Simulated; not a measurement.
Hg

Input

```
crystal:
  lattice:
    - [3.2208396983, 0.0, 0.0]
    - [-1.6104198491, 2.7893290002, 0.0]
    - [0.0, 0.0, 11.0601146744]
  atoms:
    - { symbol: Hg, position: [0.0, 0.0, 0.0] }
    - { symbol: Hg, position: [0.3333333333, 0.6666666667, 0.25] }
    - { symbol: Hg, position: [0.0, 0.0, 0.5] }
    - { symbol: Hg, position: [0.6666666667, 0.3333333333, 0.75] }
kpoints:
  mp_grid: { grid: [6, 6, 2] }
hamiltonian:
  xc: pbe
scf:
  occupations: { method: fermi_dirac, width: 0.02 }
  n_extra_bands: 5
output:
  forces: true
  stress: true
  eigenvalues: true
  write_density: true
  write_potential: true
  elf: true
  volumetric_format: npy
```

Command:

```sh
dft run input.yaml --threads 4 --pin off --max-ram 4608MiB --backend cpu --events-out ev --progress --plain --runs-dir out
```

Below, planes, directions and counts refer to the conventional cell (a = 3.22 Å, b = 3.22 Å, c = 11.06 Å, α = 90.00°, β = 90.00°, γ = 120.00°).

Space group P6₃/mmc; a cell that goes back to a database of computed crystals (as listed there, or changed since), not necessarily the ambient phase; started from the database structure prototype, which need not be the ambient phase; computed pressure about 2 GPa in this cell.

Method: DFT, PBE, plane waves, PAW.

**What will maps of the valence pseudo-density and electron localisation function show?**

Hg–Hg (3.22 Å): the density is about 0.15 e/Å³ at the midpoint; the ELF is about 0.15 at the midpoint: no shared electron pair shows on this line.

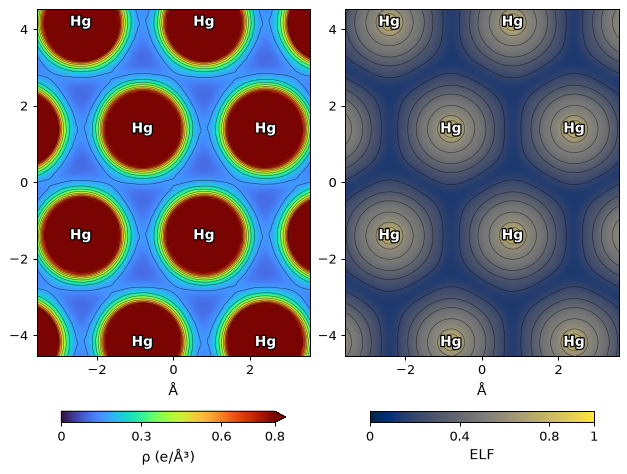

Computed valence pseudo-density and electron localisation function on the (001) plane of the conventional cell, in this order. 

Time and hardware: the PBE single point behind this (4 atoms in its input) took 1.9 s (wall time) on 4 threads of Arm Neoverse N1, with a peak memory of 0.4 GiB. The host was shared, and the program was a development build.
